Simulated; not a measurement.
**Single-point calculation, with input and output: RuN**

System: RuN (F-43m, 2 atoms in the cell).
Method: DFT, PBE, plane waves, PAW.

The structure derives from a Materials Project entry.

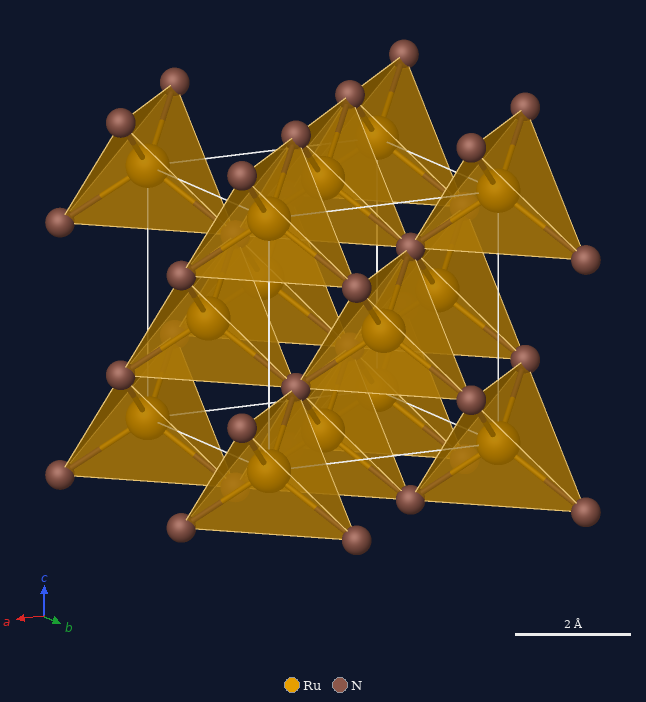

*The structure as given in the input (polyhedral view of the cell 4 times as large as that of the calculation, set on its symmetry axes, seen at an oblique angle; polyhedra are completed across the faces of the cell).*

Input file:
```yaml
crystal:
  lattice:
    - [0.0, 2.2736262299, 2.2736262299]
    - [2.2736262299, 0.0, 2.2736262299]
    - [2.2736262299, 2.2736262299, 0.0]
  atoms:
    - { symbol: Ru, position: [0.0, 0.0, 0.0] }
    - { symbol: "N", position: [0.75, 0.75, 0.75] }
basis:
  ecutwfc: 420
kpoints:
  mp_grid: { grid: [20, 20, 20] }
hamiltonian:
  xc: pbe
scf:
  occupations: { method: gaussian, width: 0.1 }
  max_iter: [1, 2]
output:
  forces: true
  eigenvalues: true
  stress: true
```

Machine: 1 thread of Arm Neoverse V1, 112 GiB of memory available, shared host.

Launch command:
```bash
dft run input.yaml --threads 1 --pin off --max-ram 2560MiB --backend cpu --events-out ev --progress --plain --runs-dir out
```

What the program printed:
```
Error: YAML parse error: error: line 17 column 13: expected string scalar
  --> <input>:17:13
   |
15 | scf:
16 |   occupations: { method: gaussian, width: 0.1 }
17 |   max_iter: [1, 2]
   |             ^ expected string scalar
18 | output:
19 |   forces: true
   |
```

Outcome:

```json
{"quantity": "outcome", "value": "refused by the program"}
{"quantity": "space group (tolerance 0.01 Å)", "value": "F-43m (216)"}
```

What went wrong:

The input was spoiled on purpose: a value of the wrong type. The program refused the input: “YAML parse error: error: line 17 column 13: expected string scalar --> <input>:17:13 | 15 | scf: 16 | occupations: { method: gaussian, width: 0.1 } 17 | max_iter: [1, 2] | ^ expected string scalar 18 | output: 19 | forces: true |”

Timing: the run behind this (2 atoms in its input) lasted 0.02 s of wall time on one thread of Arm Neoverse V1. The machine was shared, so the time is rough. The program was a development build.
